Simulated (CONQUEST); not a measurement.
## Energy of PdTe$_{2}$ along an even scaling of the cell

System: PdTe$_{2}$ (P-3m1, 6 atoms in the cell).
Method: Kohn-Sham DFT of a periodic cell, PBEsol, PseudoDojo NC PBEsol, no spin polarisation (CONQUEST 1.3).

The 7 runs differ only in the geometry, by an even scaling of the cell at fixed fractional positions. The structure derives from an entry of the Crystallography Open Database.

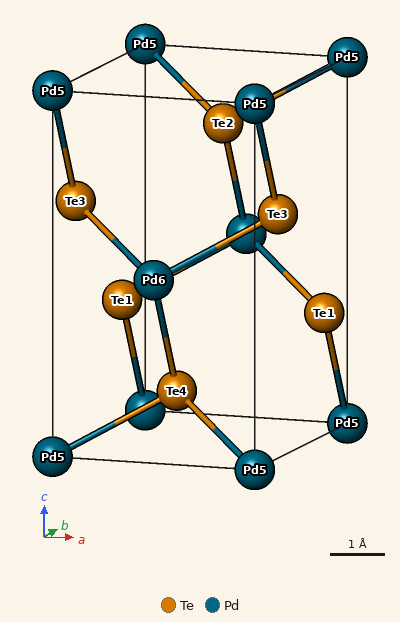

Figure 1. The structure of run 4 (ball-and-stick view of the cell of the calculation, seen slightly off an axis; atoms are numbered from 1 in the order of the input). An atom can appear more than once, as a periodic image.

**Input of run 4**
```
IO.Title Te2Pd
IO.Coordinates coords.dat
IO.FractionalAtomicCoords T
IO.Iprint 2
IO.Iprint_init 1
General.NumberOfSpecies 2
General.PseudopotentialType hamann
AtomMove.TypeOfRun static
AtomMove.FullStress T
Grid.PointsAlongX 40
Grid.PointsAlongY 48
Grid.PointsAlongZ 72
DM.SolutionMethod diagon
Diag.MPMesh T
Diag.GammaCentred T
Diag.MPMeshX 7
Diag.MPMeshY 5
Diag.MPMeshZ 4
Diag.kT 0.00183747
minE.SCTolerance 1e-6
SC.MaxIters 100
IO.AtomChargeOutput T
%block ChemicalSpeciesLabel
1 127.600 Te
2 106.420 Pd
%endblock
```

Command:
```bash
OMP_NUM_THREADS=1 Conquest
```

Lattice vectors (Å) and fractional positions of run 4:
```
   4.036500    0.000000    0.000000
   0.000000    5.126200    0.000000
   0.000000    0.000000    6.991423
Te  0.000000  0.750000  0.333333
Te  0.500000  0.750000  0.833333
Te  0.000000  0.250000  0.666667
Te  0.500000  0.250000  0.166667
Pd  0.000000  0.000000  0.000000
Pd  0.500000  0.000000  0.500000
```

Run 6 has the same physical settings and fractional positions; its lattice vectors (Å) are:
```
   4.089618    0.000000    0.000000
   0.000000    5.193658    0.000000
   0.000000    0.000000    7.083426
```

**Results, with one run withheld**

| run | volume per atom (Å³) | free energy per atom, from the lowest run given (meV) | pressure (GPa) |
| --- | --- | --- | --- |
| 1 | 22.664 | 104.14 | 13.89 |
| 2 | 23.147 | 66.86 | 10.76 |
| 3 | 23.629 | 39.10 | 7.76 |
| 4 | 24.111 | 19.58 | 5.18 |
| 5 | 24.593 | 7.05 | 3.25 |
| 6 | 25.075 | ? | ? |
| 7 | 25.558 | 0.00 | −0.67 |

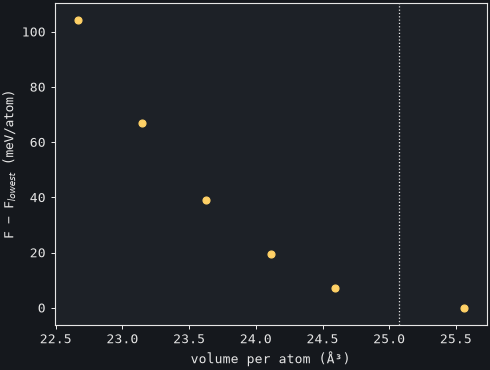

Figure 2. Free energy per atom of the runs given; the dotted line marks run 6.

Fit the runs given and predict run 6.

A cubic polynomial in V^(−2/3) (the Birch–Murnaghan form), fitted to the 6 runs given, misses them by at most 0.05 meV per atom. With x = V^(−2/3) − 0.12046 Å⁻², it reads F = 26.435 + 11598 x + 1.3164e+06 x² + 1.2317e+07 x³ (meV per atom). At run 6 it gives 0.84 meV per atom, and the run itself gives 0.61. The slope of the fit gives a pressure −dF/dV of 1.14 GPa there, and the run prints 1.10 GPa. The fit has its minimum at 25.396 Å³ per atom, where V d²F/dV² gives 85.8 GPa. Cell shape and fractional positions are held, so this is the stiffness under even scaling; the relaxed bulk modulus wasn't computed and can be far lower in a crystal of layers, chains or molecules like this one.

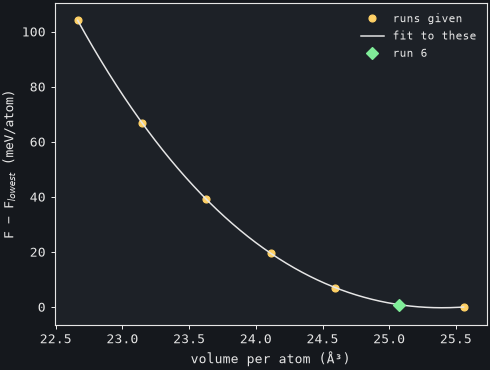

Figure 3. The fit and the withheld run.

**Some lines of the output (run 6)**
```
[...]
          DFT Total Energy                 :      -689.491165461958190 Ha
          Free Energy (E-TS)               :      -689.531771068510579 Ha
          DFT Total Energy                 :      -689.529658343150231 Ha
          Free Energy (E-TS)               :      -689.531510779936752 Ha
          DFT Total Energy                 :      -689.530687246610114 Ha
          Free Energy (E-TS)               :      -689.531490509586092 Ha
          DFT Total Energy                 :      -689.530783518824933 Ha
          Free Energy (E-TS)               :      -689.531490270729137 Ha
          DFT Total Energy                 :      -689.530783420937382 Ha
          Free Energy (E-TS)               :      -689.531490605021872 Ha
          DFT Total Energy                 :      -689.530783975257236 Ha
      | Free Energy as E-TS      =      -689.531490605021872 Ha
      |* DFT total energy        =      -689.530783975257236 Ha
    force: Average pressure:      1.10442955 GPa
```

Notes: With a small basis of atomic orbitals these values can differ much from converged plane-wave results.

Cost: 7 timed runs behind this (PBEsol equation of state) needed 1.9 to 2.7 min of wall time each (median 2.1 min), on one thread of AMD EPYC 7R43 (Zen 3). The hosts were shared with other jobs, which can slow a run.
